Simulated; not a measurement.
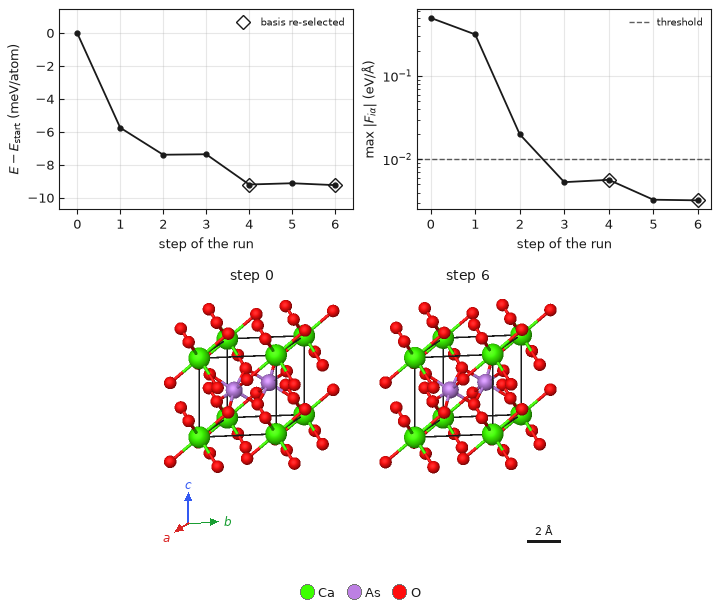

First and last geometry of a relaxation of crystalline CaAs2O6 (set up in P-31m), with the history of the run. The picture is a ball-and-stick view of the cell of the calculation, seen slightly off an axis.

These are results of DFT PBE, scalar-relativistic, plane waves, PAW, not measurements. Set-up: plane-wave cutoff 420 eV; k-point mesh 6 × 6 × 6; occupations gaussian; smearing width 0.02 eV; no spin polarisation; cell and atoms relaxed; force threshold 0.01 eV/Å; at most 80 steps.

Question: Read the history and describe the run.

Answer: It converged. The energy falls by 9.2 meV per atom in 4 accepted moves (6 points after the start). The largest force component goes from 0.5 to 0.0032 eV/Å. Pressure: 6.64 GPa at the start and 0.03 GPa at the end. The SCF was repeated twice at an unchanged geometry on a basis and grid sized afresh for the cell, which shifted the energy by 1.8 meV per atom at most. The largest moves relative to the cell, 0.007 Å, are those of O atoms. As and Ca stay in place. The drawn cell changes as follows: a = b 4.849 → 4.907 Å (+1.2 %), c 5.101 → 5.152 Å (+1.0 %); the volume changes by +3.4 %. Some distances before and after: As–O 1.837 → 1.862 Å, Ca–O 2.379 → 2.400 Å. The space group stays P-31m (No. 162).

Run time: the PBE cell relaxation behind this (9 atoms in its input) took 43 s of wall time on 2 threads of Intel Xeon Platinum 8259CL (Skylake/Cascade Lake), with a peak memory of 0.61 GiB. Launch command: `dft run input.yaml --threads 2 --pin off --max-ram 4096MiB --backend cpu --events-out ev --progress --plain --runs-dir out`. The host was shared with other jobs. The program was a development build.
